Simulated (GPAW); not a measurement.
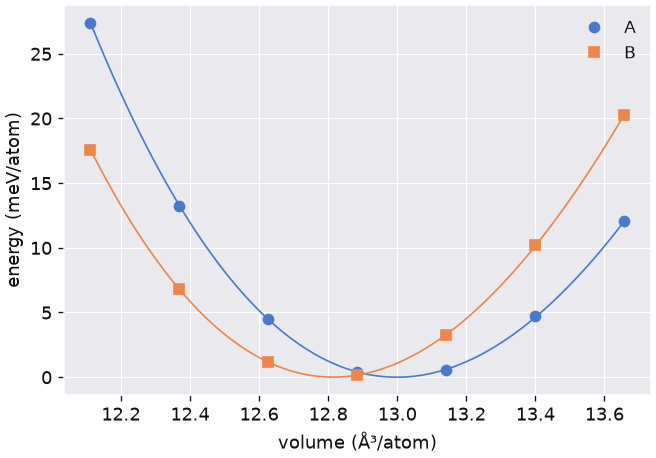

The figure compares two calculations of the energy against volume, each curve from its own zero. The first is for Cu₂O, space group Pn-3m (No. 224).

The cell holds 6 atoms.

How it was computed, with GPAW 26.7.0: PAW DFT in plane waves, on a grid or in atomic orbitals, no spin polarisation; energies at scaled volumes of the given cell, shape and fractions fixed, counted from the fit's minimum, third-order Birch-Murnaghan fit. Level: r2SCAN.

k mesh 5×5×5; occupations Fermi–Dirac; smearing width 0.05 eV; potentials GPAW PAW data sets (gpaw data 1.2.1); wave cutoff 800 eV; program settings basis pw.

In the second, the level changes from r2SCAN to r2SCAN with D3(BJ).

Question: Which of A and B is the second calculation, and what did the change do?

Answer: B. The equilibrium volume falls from 13.00 to 12.81 Å³/atom (−1.5 %) and the bulk modulus rises from 127 to 132 GPa (+3.9 %).

For both, limits of the calculation: the fit and the printed pressures may not fully agree, or the minimum may lie near the end of the range.

V0 and the bulk modulus come from third-order Birch–Murnaghan fits.

Wall time of the runs with 6 atoms in the input: r2SCAN equation of state, 7.2 min on one thread of Intel Xeon 6975P-C (Granite Rapids); r2SCAN+D3(BJ) equation of state, 12 min on one thread of Intel Xeon Platinum 8375C (Ice Lake). Each time covers all that its run computed. The hosts were shared with other jobs, which can slow a run.
